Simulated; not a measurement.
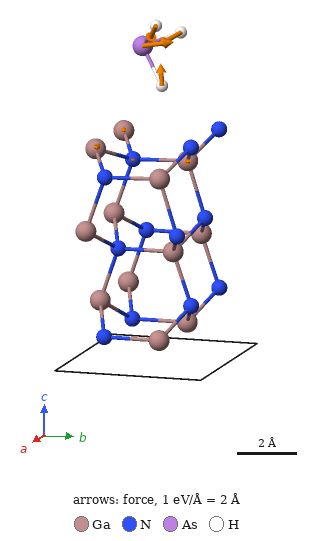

Starting geometry of a slab of composition Ga₁₂AsH₃N₁₂ (cut from the P6_3mc phase) with the computed forces as orange arrows. Style: ball-and-stick. Shown: the cell of the calculation, outlined in the plane, without the vacuum (origin shifted), slightly off an axis.

Case: 1 AsH3 a cell, inverted, over a bridge N-N site. The slab is the (1 0 0) face of GaN with AsH3 on it. 12 atoms are held fixed.

Level of theory: DFT PBE+D3(BJ), scalar-relativistic, plane waves, PAW. Set-up: plane-wave cutoff 420 eV; k-point mesh 3 × 3 × 1; occupations gaussian; smearing width 0.05 eV; no spin polarisation; dipole correction; atoms relaxed in a fixed cell; force threshold 0.04 eV/Å; at most 100 steps.

### Is this structure relaxed? If not, where do the atoms go?

It isn't relaxed: the largest force vector, on the As atom, is 0.56 eV/Å. The final displacements have little in common with the starting forces (cosine between the two patterns 0.25). After 21 accepted moves (22 points after the start) the energy has fallen by 2.253 eV per cell of the calculation. The largest force component left free by the constraints goes from 0.55 to 0.022 eV/Å. The line search rejected the trial step at point 19 of the run, counted from 0. An H atom moves most: 2.85 Å at 66° to the normal (−c side). By element the largest moves are H 2.85 Å, As 1.37 Å, Ga 0.43 Å, N 0.06 Å. The lattice vectors keep their values. Among the contacts that change: H–N 2.437 → 1.028 Å, As–H 1.564 → 2.693 Å, Ga–N 1.825 → 1.971 Å, Ga–N 1.907 → 1.978 Å. New near contacts form, among them: H–N (2.44 → 1.03 Å). Near contacts open, among them: As–H (1.56 → 2.69 Å). Among the angles between lasting bonds that change: Ga–N–Ga 99.5° → 112.7°, N–Ga–N 118.5° → 105.4°, Ga–N–Ga 99.5° → 112.4°.

Limits of the set-up: the periodic images lie only 5.2 Å apart, so the values are limited by the cell's size.

The PBE+D3(BJ) relaxation behind this (28 atoms in its input) took 3.8 min (wall time) on 4 threads of AMD EPYC 9R45 (Zen 5), with a peak memory of 2.7 GiB. The command was `dft run input.yaml --threads 4 --pin off --max-ram 10240MiB --backend cpu --events-out ev --progress --plain --runs-dir out`. The host was shared with other jobs. The program was a development build.
